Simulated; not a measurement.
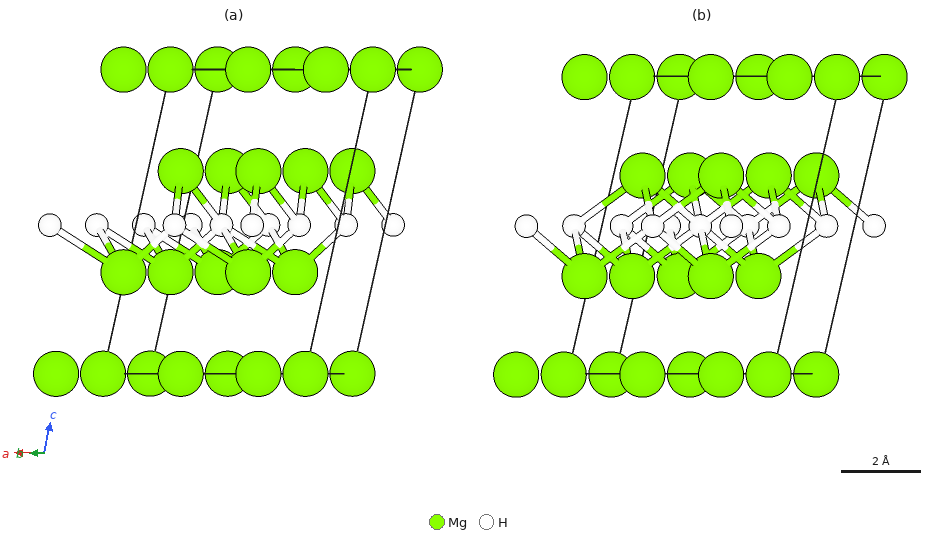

The structure of solid Mg$_{3}$H (set up in Cm) (coarse preliminary run) before (left) and after (right) a relaxation, at one scale.

A ball-and-stick model of the conventional cell (2 times the calculation's cell), repeated 1 × 2 × 1 with one cell outlined, seen from a free direction. Lengths and directions refer to the drawn axes.

Case: 1 H put on empty site 3 of 1 host cells, relaxed.

Theory: DFT PBE, scalar-relativistic, plane waves, PAW. Settings: plane-wave cutoff 420 eV; k-point mesh 6 × 6 × 6; occupations gaussian; smearing width 0.1 eV; no spin polarisation; cell and atoms relaxed; force threshold 0.0325 eV/Å; at most 70 steps.

What changed between the two?

After 4 accepted moves (5 points after the start) the energy has fallen by 32.4 meV per atom. The largest force component goes from 0.6 to 0.007 eV/Å. The pressure goes from 1.31 to 0.05 GPa. The SCF was repeated once at an unchanged geometry on a basis and grid sized afresh for the cell, which shifted the energy by less than 0.05 meV per atom at most. The H atom moves most relative to the cell: 0.34 Å roughly along −a. Largest moves by element: H 0.34 Å, Mg 0.12 Å. Cell: a 5.549 → 5.620 Å (+1.3 %), b 3.204 → 3.244 Å (+1.2 %), c 7.959 → 7.800 Å (−2.0 %), β 103.4° → 103.9°. Volume +0.3 %. Some distances before and after: H–Mg 1.842 → 2.262 Å, H–Mg 2.680 → 2.276 Å, H–Mg 2.429 → 2.267 Å, H–Mg 2.161 → 2.268 Å. Within 0.06 Å the space group is Cm at the start and R-3m at the end; at a tighter tolerance it can be lower.

Limits of the set-up: without a dispersion correction the spacing of layers or molecules that only dispersion holds together is unreliable.

Timing: the PBE cell relaxation behind this (4 atoms in its input) took 7.3 s of wall time on 2 threads of AMD EPYC 9R45 (Zen 5), with a peak memory of 0.47 GiB. Command: `dft run input.yaml --threads 2 --pin off --max-ram 5120MiB --backend cpu --events-out ev --progress --plain --runs-dir out`. The machine was shared, and the program was a development build.
